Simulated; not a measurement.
The calculation's input:

```
crystal:
  lattice:
    - [0.0, 5.4931416073, 5.4931416073]
    - [5.4931416073, 0.0, 5.4931416073]
    - [5.4931416073, 5.4931416073, 0.0]
  atoms:
    - { symbol: Cs, position: [0.75, 0.75, 0.75] }
    - { symbol: Cs, position: [0.25, 0.25, 0.25] }
    - { symbol: Sn, position: [0.0, 0.0, 0.0] }
    - { symbol: Br, position: [0.23935161, 0.23935161, 0.76064839] }
    - { symbol: Br, position: [0.76064839, 0.76064839, 0.23935161] }
    - { symbol: Br, position: [0.76064839, 0.23935161, 0.23935161] }
    - { symbol: Br, position: [0.23935161, 0.76064839, 0.23935161] }
    - { symbol: Br, position: [0.23935161, 0.76064839, 0.76064839] }
    - { symbol: Br, position: [0.76064839, 0.23935161, 0.76064839] }
basis:
  ecutwfc: 420
  fft_grid_basis: typed
kpoints:
  mp_grid: { grid: [6, 6, 6] }
hamiltonian:
  xc: pbe
  pseudopotentials: { kind: paw }
scf:
  occupations: { method: gaussian, width: 0.05 }
output:
  forces: true
  stress: true
  eigenvalues: true
  bader: true
  write_density: true
  volumetric_format: npy
  elf: true
```

Launched as:

```sh
dft run input.yaml --threads 1 --pin off --max-ram 3072MiB --backend cpu --events-out ev --progress --plain --runs-dir out
```

The picture shows the conventional cell (a = 10.99 Å, b = 10.99 Å, c = 10.99 Å, α = 90.00°, β = 90.00°, γ = 90.00°).

Space group Fm-3m. The cell comes from a database of computed structures, not from a measurement.

Method: DFT PBE, scalar-relativistic, plane waves, PAW.

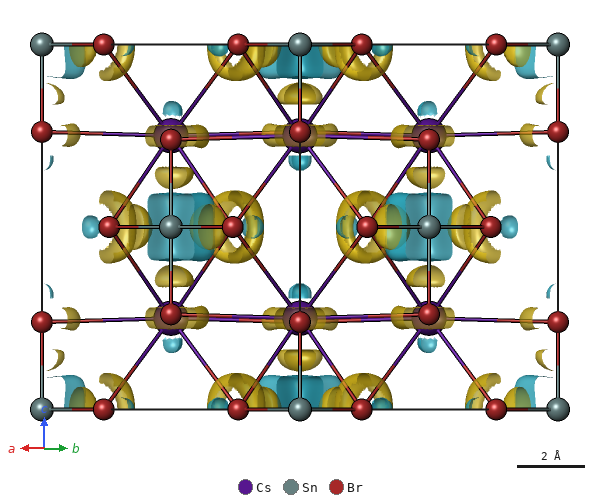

Cs2SnBr6. Density of the crystal less the sum of free-atom densities: yellow surfaces at +0.03 and cyan ones at −0.03 e/Å³, in the conventional cell seen along [110] (the regions close to the nuclei are left out). Cores are masked to 1.0 Å (Cs), 0.9 Å (Sn) and 0.8 Å (Br).

Core electrons are frozen (PAW), so the fields are smoothed inside the atomic spheres.

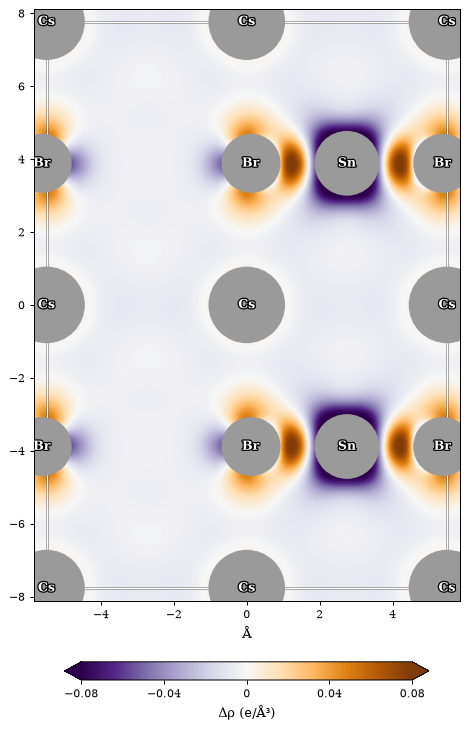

Second picture: a map on the (011) plane of the conventional cell, with grey discs over the atomic cores.

> Read the map: where is density gained and where lost?

Br–Sn (2.63 Å): Δρ is +0.07 e/Å³ at the midpoint, with a peak of 0.09 e/Å³ 1.1 Å from Br: bond charge of a polar bond.
Over the whole cell, outside the masked cores, the largest gain, 0.09 e/Å³, lies 1.1 Å from a bromine nucleus and 1.6 Å from a tin one, and the largest loss lies at the edge of the masked core of Sn.
The rearranged charge, half the integral of |Δρ|, is about 0.18 e an atom.
Bader charges: Cs +0.85, Sn +1.66 and Br −0.56 e.

> Does the calculation give a gap?

It is gapped, with a Kohn–Sham gap of 1.5 eV on the k-point mesh.

The run behind this (9 atoms in its input) took 58 s of wall time on one thread of Arm Neoverse V2. The host was shared, and the program was a development build.
